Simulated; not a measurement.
## Single-point calculation of C (part 2 of 2)

C (defect cell, 63 atoms in the cell); DFT PBE, scalar-relativistic, plane waves, PAW, spin-polarised; cutoff 420 eV, 3×3×3 k-mesh, Gaussian smearing of 0.05 eV, collinear spins. The structure derives from an entry of the Crystallography Open Database.

The program's output, continued:
```
--- Forces (eV/Å), atoms counted from 1 ---
  atom   1  C      0.00177385     0.00000638    -0.00488706
  atom   2  C     -0.00424846    -0.00448866     0.00258758
  atom   3  C     -0.00069716     0.00036214     0.00096277
  atom   4  C     -0.00288448    -0.00882970    -0.00408724
  atom   5  C      0.00003029    -0.00048802     0.00144251
  atom   6  C      0.00074809     0.00002615     0.00145048
  atom   7  C      0.00040324    -0.00031876    -0.00017542
  atom   8  C     -0.00388283     0.00249194    -0.00630400
  atom   9  C      0.00092775    -0.00034585    -0.00613871
  atom  10  C      0.00138688    -0.00099029    -0.00287477
  atom  11  C     -0.00389957     0.00439646    -0.00198265
  atom  12  C      0.00006550     0.00020998    -0.00224776
  atom  13  C      0.00564873    -0.01728995    -0.00288842
  atom  14  C     -0.00558377    -0.00237573    -0.00053415
  atom  15  C      0.00059375     0.00117307     0.00114995
  atom  16  C      0.00782970    -0.00062475    -0.00024289
  atom  17  C      0.00069933     0.00058637    -0.00730992
  atom  18  C      0.02610457    -0.00446339    -0.00160008
  atom  19  C     -0.00501489     0.00233407    -0.00670294
  atom  20  C      0.00914545     0.00262632    -0.00053382
  atom  21  C      0.00082086    -0.00000799    -0.00456444
  atom  22  C      0.00545685     0.00387299    -0.00340085
  atom  23  C      0.00012008     0.00073645    -0.00100109
  atom  24  C      0.00138598    -0.00233830     0.00123901
  atom  25  C      0.01340710    -0.01059622    -0.00484312
  atom  26  C      0.00020573     0.00059615     0.00081626
  atom  27  C      0.00645783     0.00064155    -0.00330821
  atom  28  C      0.00083960     0.00011766    -0.00350865
  atom  29  C      0.00055523     0.00108651     0.00014083
  atom  30  C      0.00030333     0.00077848     0.00228919
  atom  31  C      0.00336509     0.00114172    -0.00533019
  atom  32  C     -0.00199107    -0.00010431    -0.00269899
  atom  33  C     -0.02399106    -0.00097973    -0.00146156
  atom  34  C     -0.01036038     0.00702666     0.00477401
  atom  35  C      0.01869169     0.00894630    -0.00584597
  atom  36  C     -0.00142634     0.00072966     0.00259761
  atom  37  C      0.00202307     0.00491924    -0.00334909
  atom  38  C     -0.00040694    -0.00010623     0.00142706
  atom  39  C     -0.00154072     0.00055545    -0.00100094
  atom  40  C      0.01370764     0.00263352    -0.00409023
  atom  41  C     -0.00090666     0.00069271     0.00450870
  atom  42  C      0.00806046     0.00498452     0.00511578
  atom  43  C     -0.00147040    -0.00018677     0.00791297
  atom  44  C     -0.00137074     0.00001516     0.00043755
  atom  45  C     -0.00128515     0.00050953     0.00408962
  atom  46  C     -0.00328269    -0.00065473     0.00029180
  atom  47  C     -0.00153621     0.00107787     0.00249065
  atom  48  C      0.00182466    -0.00560869     0.00377669
  atom  49  C     -0.00109430     0.00051250    -0.00109474
  atom  50  C     -0.00112378     0.00003716     0.00419722
  atom  51  C      0.00551183     0.00039629     0.00194232
  atom  52  C     -0.00136541    -0.00086816     0.00255384
  atom  53  C     -0.00870551     0.00568300     0.00825984
  atom  54  C     -0.00697232     0.00352298    -0.00052200
  atom  55  C     -0.00158127    -0.00107669     0.00207192
  atom  56  C     -0.00620679     0.00031057     0.00263970
  atom  57  C     -0.00389311     0.00641566     0.00415166
  atom  58  C     -0.01203802    -0.00700802     0.00404776
  atom  59  C     -0.00085182    -0.00090736     0.00049460
  atom  60  C     -0.01196151     0.00599193     0.00785139
  atom  61  C     -0.00105985    -0.00102114     0.00362165
  atom  62  C     -0.00475308    -0.00515156     0.00004947
  atom  63  C     -0.00070807    -0.00131082     0.00314657
  max |Σ_I F_I| component: 3.27e-6 eV/Å
--- Band table (eV; the first three rows and the last of 28) ---
  k-point 0 ↑: bands = ["-12.8156", "-12.4548", "-11.3304", "-11.3131", "-11.2951", "-11.2858", "-11.2848", "-11.2758", "-11.1911", "-11.1670", "-11.1237", "-11.0516", "-10.9454", "-10.3076", "-8.5102", "-8.4994", "-8.4841", "-8.4722", "-8.4603", "-8.4353", "-8.2809", "-8.2591", "-8.2163", "-8.1709", "-8.0733", "-7.7557", "-7.4691", "-7.4550", "-7.4407", "-7.3214", "-7.1750", "-6.6808", "-6.4508", "-6.4467", "-6.4399", "-6.1940", "-6.0229", "-5.2263", "-3.7008", "-3.6961", "-3.6916", "-3.6909", "-3.6901", "-3.6878", "-3.5810", "-3.5597", "-3.4953", "-3.3306", "-3.2810", "-2.3410", "-2.1524", "-2.1508", "-2.1504", "-2.1489", "-2.1471", "-2.1411", "-2.0487", "-1.9805", "-1.9125", "-1.6323", "-1.5147", "-1.4871", "-1.4518", "-0.6270", "-0.5997", "-0.5860", "-0.5776", "-0.5765", "-0.5755", "-0.5278", "-0.4833", "-0.3544", "-0.0692", "0.1394", "0.3053", "0.4114", "0.4158", "0.4168", "0.4766", "0.4954", "0.5118", "0.5567", "0.5676", "0.6023", "0.7558", "1.0034", "1.0850", "1.3814", "1.4011", "1.4068", "1.4640", "1.4976", "1.7823", "1.8000", "1.8002", "1.8019", "1.8022", "1.8050", "1.8107", "1.9164", "1.9309", "1.9592", "2.0710", "2.3804", "3.3790", "3.4123", "3.4337", "3.4338", "3.4623", "3.4690", "3.5169", "3.7193", "3.8377", "3.8436", "4.1728", "4.2056", "4.3303", "4.8609", "4.8639", "4.8860", "4.8972", "4.9224", "4.9253", "4.9709", "5.0071", "6.3740", "6.5438", "8.2213", "8.2532", "8.3579", "8.3628", "8.9102", "8.9764", "9.0155", "9.3961", "9.4548", "9.4607", "9.5214", "9.5303", "9.7245", "9.9930", "10.0624", "10.0714", "10.1836", "10.1903", "11.2475", "11.9801", "13.7172", "13.7652"]
  k-point 1 ↑: bands = ["-12.6481", "-12.3390", "-12.1096", "-11.7771", "-11.5973", "-11.5932", "-11.4291", "-11.3343", "-10.6624", "-10.6408", "-10.3878", "-10.2969", "-10.1404", "-9.8496", "-9.7165", "-9.6622", "-9.4137", "-9.1368", "-8.7324", "-8.4265", "-8.3264", "-8.2801", "-8.0865", "-8.0369", "-7.8749", "-7.8447", "-7.6207", "-7.3046", "-7.0200", "-6.9856", "-6.7512", "-6.2163", "-5.7634", "-5.7626", "-5.4703", "-5.3161", "-5.1457", "-5.1254", "-4.9895", "-4.9228", "-4.7836", "-4.5790", "-4.5783", "-4.3366", "-4.2222", "-3.3746", "-2.8581", "-2.8578", "-2.8046", "-2.7366", "-2.7306", "-2.6515", "-2.6413", "-2.3877", "-2.2964", "-1.8875", "-1.6687", "-1.6563", "-1.3947", "-1.3870", "-1.2275", "-1.2266", "-0.9915", "-0.9144", "-0.6445", "-0.6435", "-0.6315", "-0.4022", "-0.3399", "-0.0737", "-0.0712", "0.0757", "0.2399", "0.4168", "0.4189", "0.4229", "0.4289", "0.4717", "0.5131", "0.5361", "0.5857", "0.7565", "0.7665", "0.8747", "0.8772", "0.9033", "0.9042", "1.0443", "1.0685", "1.0968", "1.2393", "1.2689", "1.5313", "1.5775", "1.7977", "1.7987", "1.8715", "2.0848", "2.0872", "2.1587", "2.3065", "2.3953", "2.4379", "2.5541", "2.6920", "2.6961", "3.1342", "3.1858", "3.2422", "3.4999", "3.5273", "3.5902", "3.6062", "3.6382", "3.7444", "3.9284", "3.9606", "4.2878", "4.8637", "4.8884", "4.9160", "5.0323", "5.1117", "5.6199", "6.0071", "6.2759", "6.5405", "7.9575", "8.1371", "8.3017", "8.5061", "8.6287", "8.7312", "8.8416", "9.1135", "9.1604", "9.3063", "9.3574", "9.4789", "9.6929", "9.9490", "10.5398", "11.0715", "11.2707", "11.5287", "11.5987", "11.6815", "12.1497", "12.3998"]
  k-point 2 ↑: bands = ["-12.6445", "-12.3106", "-12.1306", "-11.8648", "-11.5971", "-11.5929", "-11.4461", "-11.1777", "-10.6769", "-10.6381", "-10.4490", "-10.2651", "-10.1393", "-9.8045", "-9.7325", "-9.6671", "-9.4746", "-9.2052", "-8.7329", "-8.4925", "-8.3148", "-8.2894", "-8.0168", "-7.9518", "-7.8738", "-7.8346", "-7.5791", "-7.2112", "-7.0321", "-6.9823", "-6.8284", "-6.2727", "-5.7645", "-5.7633", "-5.5328", "-5.2913", "-5.1371", "-5.1244", "-4.9522", "-4.9153", "-4.7477", "-4.5804", "-4.5789", "-4.3885", "-4.3436", "-3.4313", "-2.8596", "-2.8589", "-2.8113", "-2.7383", "-2.6603", "-2.6496", "-2.5637", "-2.3679", "-2.1286", "-1.9218", "-1.6667", "-1.6578", "-1.3832", "-1.2944", "-1.2263", "-1.2198", "-1.0465", "-0.8638", "-0.6459", "-0.6443", "-0.6401", "-0.5733", "-0.4220", "-0.0735", "-0.0701", "-0.0086", "0.1503", "0.3829", "0.4188", "0.4228", "0.4259", "0.4874", "0.4985", "0.5772", "0.7210", "0.7295", "0.7782", "0.9033", "0.9052", "0.9290", "0.9425", "1.0558", "1.0756", "1.1425", "1.2071", "1.2786", "1.4715", "1.5438", "1.8005", "1.8024", "1.8736", "2.0687", "2.0929", "2.1707", "2.3012", "2.3573", "2.4295", "2.5426", "2.6923", "2.6985", "3.1249", "3.1899", "3.2839", "3.4954", "3.4982", "3.5912", "3.6006", "3.6449", "3.7540", "3.8980", "3.9922", "4.2814", "4.8731", "4.9310", "4.9652", "5.0464", "5.0849", "5.5945", "5.9440", "6.4108", "6.5696", "8.0263", "8.1071", "8.1525", "8.5545", "8.6249", "8.7015", "8.8212", "9.0499", "9.1338", "9.2988", "9.3455", "9.4523", "9.6181", "10.0746", "10.5804", "11.0955", "11.2943", "11.5215", "11.5994", "11.7232", "12.1154", "12.3711"]
  k-point 13 ↓: bands = ["-12.5791", "-12.3438", "-12.1384", "-11.8161", "-11.6373", "-11.6006", "-11.3502", "-11.1035", "-10.6828", "-10.6409", "-10.3894", "-10.2466", "-10.1244", "-9.6980", "-9.6683", "-9.6620", "-9.4938", "-9.1692", "-8.7438", "-8.3964", "-8.2786", "-8.2772", "-8.0106", "-7.9510", "-7.8709", "-7.8251", "-7.5070", "-7.1451", "-6.9913", "-6.9889", "-6.8156", "-6.1690", "-5.7720", "-5.7612", "-5.4642", "-5.2331", "-5.1347", "-5.1237", "-4.9236", "-4.8989", "-4.7067", "-4.5865", "-4.5725", "-4.3287", "-4.2530", "-3.3177", "-2.8615", "-2.8592", "-2.7937", "-2.7080", "-2.6573", "-2.6468", "-2.5340", "-2.3147", "-2.0618", "-1.8491", "-1.6628", "-1.6606", "-1.2492", "-1.2262", "-1.2000", "-1.0005", "-0.8291", "-0.7837", "-0.7073", "-0.6441", "-0.6422", "-0.5178", "-0.3775", "-0.3400", "-0.0709", "-0.0687", "-0.0610", "0.0602", "0.1004", "0.2067", "0.4249", "0.4268", "0.5313", "0.5804", "0.7669", "0.8994", "0.9050", "0.9601", "0.9703", "0.9965", "1.0574", "1.0860", "1.1787", "1.2879", "1.3791", "1.5209", "1.5361", "1.5440", "1.7517", "1.7991", "1.8027", "1.9335", "2.3599", "2.6284", "2.6443", "2.6599", "2.6946", "2.7311", "2.7667", "2.9622", "2.9971", "3.1262", "3.1866", "3.2430", "3.4218", "3.4631", "3.4980", "3.9929", "4.0373", "4.1019", "4.1397", "4.2930", "4.4835", "4.6322", "4.8911", "5.2154", "5.4726", "5.4804", "5.6027", "6.7409", "8.1285", "8.1653", "8.2886", "8.4319", "8.4711", "8.6198", "8.8069", "8.9056", "9.1480", "9.1876", "9.3276", "9.3857", "9.5138", "9.7859", "10.2144", "10.7310", "11.2097", "11.3383", "11.6650", "11.8059", "11.9681", "12.2114", "12.4186"]
--- Löwdin populations: 63 sites ---
  site symbol       q [e]    m [muB]
     0      C      3.9635    -0.0024
     1      C      3.9719    -0.0223
     2      C      3.9635    -0.0024
     3      C      3.9767    -0.0520
     4      C      3.9616    -0.0027
     5      C      3.9639    -0.0026
     6      C      3.9611    -0.0028
     7      C      3.9714    -0.0195
     8      C      3.9613    -0.0026
     9      C      3.9615    -0.0026
    10      C      3.9680    -0.0221
    11      C      3.9652    -0.0032
    12      C      3.9767    -0.0520
    13      C      3.9661    -0.0136
    14      C      3.9656    -0.0031
    15      C      3.9662    -0.0136
    16      C      3.9614    -0.0023
    17      C      3.9647    -0.0092
    18      C      3.9719    -0.0224
    19      C      3.9680    -0.0221
    20      C      3.9652    -0.0032
    21      C      3.9646    -0.0195
    22      C      3.9664    -0.0029
    23      C      3.9726    -0.0237
    24      C      3.9647    -0.0093
    25      C      3.9651    -0.0034
    26      C      3.9654    -0.0124
    27      C      3.9614    -0.0022
    28      C      3.9655    -0.0031
    29      C      3.9651    -0.0034
    30      C      3.9654    -0.0124
    31      C      3.9543     0.0041
    32      C      3.9979     0.1336
    33      C      3.9956     0.9335
    34      C      3.9979     0.1348
    35      C      3.9571     0.0031
    36      C      3.9662     0.0215
    37      C      3.9543     0.0041
    38      C      3.9572     0.0032
    39      C      3.9643     0.0780
    40      C      3.9573     0.0032
    41      C      3.9600     0.0645
    42      C      3.9573     0.0032
    43      C      3.9540     0.0035
    44      C      3.9571     0.0031
    45      C      3.9661     0.0216
    46      C      3.9530     0.0072
    47      C      3.9677     0.0439
    48      C      3.9570     0.0029
    49      C      3.9572     0.0032
    50      C      3.9671     0.0639
    51      C      3.9587     0.0040
    52      C      3.9600     0.0644
    53      C      3.9634     0.0273
    54      C      3.9581     0.0029
    55      C      3.9634     0.0273
    56      C      3.9643     0.0779
    57      C      3.9671     0.0638
    58      C      3.9587     0.0040
    59      C      3.9681     0.0608
    60      C      3.9585     0.0040
    61      C      3.9639     0.0483
    62      C      3.9580     0.0029
  spilling = 0.008761 (of n_electrons = 252.000000)
--- Band densities, each state counted as filled ---
  window                                       electrons  max residual (eV)  cut levels
  e_range: [-0.25, 0.25]             1.000000 + 1.222222             1.6e-4           0
  e_range: [-1.2, 0]                 3.333333 + 1.814815             4.1e-6           0
  e_range: [0, 1.2]                  0.666667 + 1.259259             1.6e-4           0
```

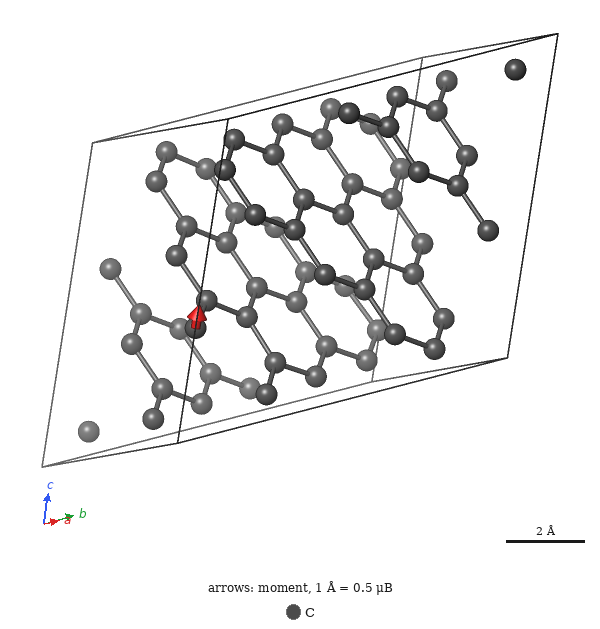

*Magnetic moments of the sites as red arrows (ball-and-stick view of the cell of the calculation, seen at an oblique angle); small moments hardly show. The run is collinear, so the axis drawn is arbitrary.*

Site moments: C34 (0.33 μB); C33, C35 (0.05 μB). They are counted near the atoms and needn't add up to the moment of the cell. Atoms are counted from 1 in the order of the input.

Summary:

| quantity | value |
| --- | --- |
| outcome | converged |
| electrons treated | 252 |
| free energy | −15800.6366 eV |
| Fermi energy | 6.708 eV |
| gap on the k-point mesh | none (metallic) |
| net moment of the cell | 1.57 μB |
| integrated absolute moment | 2.07 μB |
| largest force (length of the vector) | 0.027 eV/Å |
| wall time | 4 min (CPU time 14 min) |
| peak memory | 2.7 GiB |

Notes on the run: no lower state was ruled out.

Hardware used: 4 threads of Arm Neoverse N1. The host was shared with other jobs. The program was a development build.
